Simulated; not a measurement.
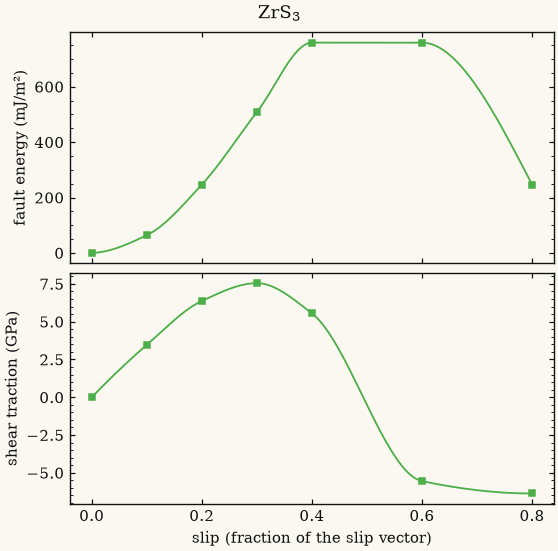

The picture above shows the fault energy and shear traction against slip for ZrS₃, space group P2_1/m (No. 11).

Structure:
```xyz
16
Lattice="0.0000 -3.6497 0.0000 -3.9918 0.0000 -9.1678 10.3701 0.0000 -0.0040" Properties=species:S:1:pos:R:3 pbc="T T T"
Zr    1.8932   -0.9124   -3.2028
Zr    7.0783   -0.9124   -3.2048
Zr    4.4851   -2.7373   -5.9690
Zr   -0.7000   -2.7373   -5.9670
S     5.5145   -0.9124   -7.5423
S     0.3295   -0.9124   -7.5403
S     0.8638   -2.7373   -1.6295
S     6.0488   -2.7373   -1.6315
S     1.8924   -2.7373   -5.0693
S     7.0775   -2.7373   -5.0712
S     4.4859   -0.9124   -4.1026
S    -0.6992   -0.9124   -4.1006
S     2.9306   -2.7373   -1.6361
S     8.1157   -2.7373   -1.6381
S     3.4476   -0.9124   -7.5357
S    -1.7374   -0.9124   -7.5337
```

Calculation: rigid slide of a crystal across a plane by tilting cell vector c, one fault a cell, unrelaxed, by plane-wave density functional theory with PAW datasets, free energies less that of the undisturbed cell; scalar-relativistic. Level: r2SCAN, no spin polarisation.

| setting | value |
| --- | --- |
| wave cutoff | 500 eV |
| k mesh | 7×3×3 |
| occupations | Gaussian |
| smearing width | 0.05 eV |
| k shift | (0, 0, 0) (mesh steps) |
| start | relaxed |
| height of the cut | 0 (fraction of cell vector c) |
| slip vector | (1, 0) (multiples of cell vectors a and b) |

The points at slip 0.6 and 0.8 follow from computed ones by symmetry.

How high is the barrier to slip, and is there a metastable fault?

Answer. The highest fault energy among the points, a lower bound to the barrier to rigid slip along this vector, is 759 mJ/m² at slip 0.4; no local minimum, hence no metastable fault, shows among the points.

What does the shear traction do across the range?

Answer. It goes from 0.00 GPa at slip 0.0 to −6.37 GPa at 0.8, not monotonically, with a high of 7.55 GPa at 0.3.

Caveats: odd k mesh can miss points on the zone edge.

Time and hardware: 5 of the runs behind this (r2SCAN single point; inputs of 16 atoms) took 62 s to 2 min of wall time each (median 1.9 min), on 2 threads of Intel Xeon at 2.5 GHz (Skylake/Cascade Lake). Launch command: `dft run input.yaml --threads 2 --pin off --max-ram 5120MiB --backend cpu --events-out ev --progress --plain --runs-dir out`. The hosts were shared, so the times are rough. The program was a development build.
